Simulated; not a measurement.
The compound is LaS (space group Fm-3m, No. 225), taken as the geometry relaxed with the program, DFT, r2SCAN, PAW with the program's default frozen-core files, scalar-relativistic.

```cif
data_structure
_symmetry_space_group_name_H-M 'P 1'
_symmetry_Int_Tables_number 1
_cell_length_a 5.8902
_cell_length_b 5.8902
_cell_length_c 5.8902
_cell_angle_alpha 90.000
_cell_angle_beta 90.000
_cell_angle_gamma 90.000
_cell_volume 204.36
loop_
_atom_site_label
_atom_site_type_symbol
_atom_site_fract_x
_atom_site_fract_y
_atom_site_fract_z
_atom_site_occupancy
La1 La 0.00000 0.00000 0.50000 1
S1 S 0.00000 0.00000 0.00000 1
La2 La 0.00000 0.50000 0.00000 1
S2 S 0.00000 0.50000 0.50000 1
La3 La 0.50000 0.00000 0.00000 1
S3 S 0.50000 0.00000 0.50000 1
La4 La 0.50000 0.50000 0.50000 1
S4 S 0.50000 0.50000 0.00000 1
```

Bonds are taken as La–S below 3.3 Å; no other contact counts. The graph is simplified in the usual way: terminal and isolated atoms are pruned, two-connected atoms become edges.

What net does this leave?

The result is a uninodal 6-connected, three-periodic net: La and S are 6-connected nodes. It is the pcu net, known from NaCl, ReO3 and the B-X framework of perovskite. It is a single net, without interpenetration.

```json
{"node": "La and S", "links": "6", "point symbol": "4^12.6^3", "coordination sequence": "6 18 38 66 102 146 198 258"}
```

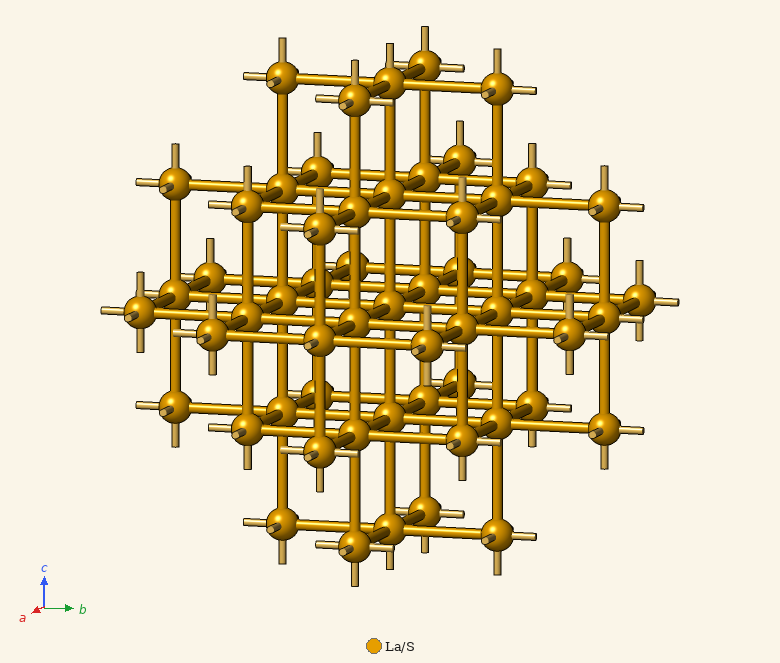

Nodes are coloured by topological kind. Short stubs are edges that leave the cut-out.

Time and hardware: the run behind this (2 atoms in its input) took 2.4 min on one thread of Arm Neoverse V1. Command: `dft run input.yaml --threads 1 --pin off --max-ram 2048MiB --backend cpu --events-out ev --progress --plain --runs-dir out`. The host was shared, and the program was a development build.
